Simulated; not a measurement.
Read the following structure.

```
Ti O
1.0
     5.01764    0.00000    0.00000
    -2.50882    4.34540    0.00000
     0.00000    0.00000    2.87420
Ti O
3 3
Cartesian
  2.5088 1.4485 1.4371
  0.0000 2.8969 1.4371
  0.0000 0.0000 0.0000
  1.9740 0.0000 0.0000
  4.0306 1.7096 0.0000
  1.5218 2.6358 0.0000
```

What would you see if this were drawn?

The compound is TiO. It belongs to space group P-62m (No. 189) and has a primitive hexagonal lattice. One cell contains 3 Ti, 3 O, 6 atoms in all. Within bonding distance, the neighbour counts come to Ti 5 to 11 (mean 9.0) and O 5. Some metal-metal contacts may not be counted.

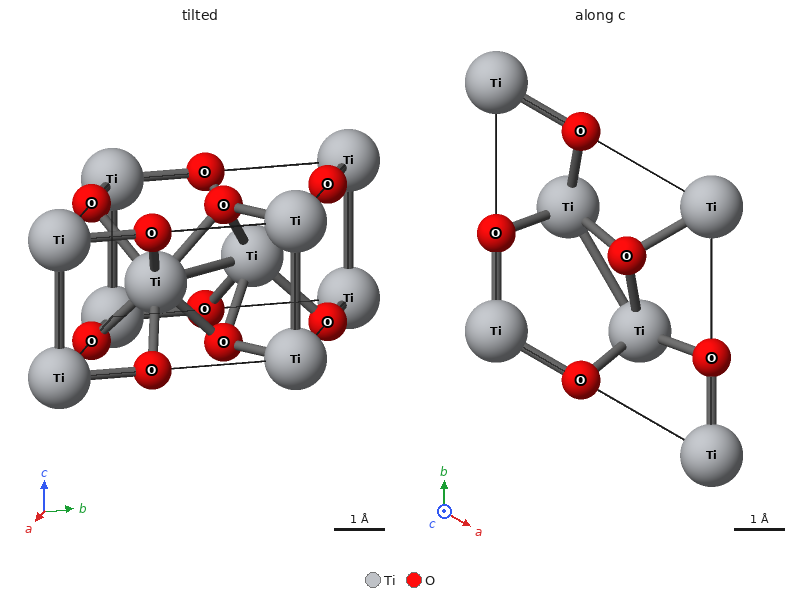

Ball-and-stick representation of a periodic structure, projected slightly off an axis and along the c axis. Lines trace the edges of the conventional unit cell. Colours: titanium light grey, oxygen red.

Starting structure: a structure based on an entry of the Materials Project. Earlier steps of the study, as a rule a relaxation of our own, may have changed the cell and positions, so they can lie some per cent off the listed ones. A calculation with the program used it as input.

Cost: the PBE single point behind this (6 atoms in its input) took 3.5 s of wall time on 2 threads of Intel Xeon 6975P-C (Granite Rapids), with a peak memory of 0.44 GiB. Launch command: `dft run input.yaml --threads 2 --pin off --max-ram 5120MiB --backend cpu --events-out ev --progress --plain --runs-dir out`. The host was shared, and the program was a development build.
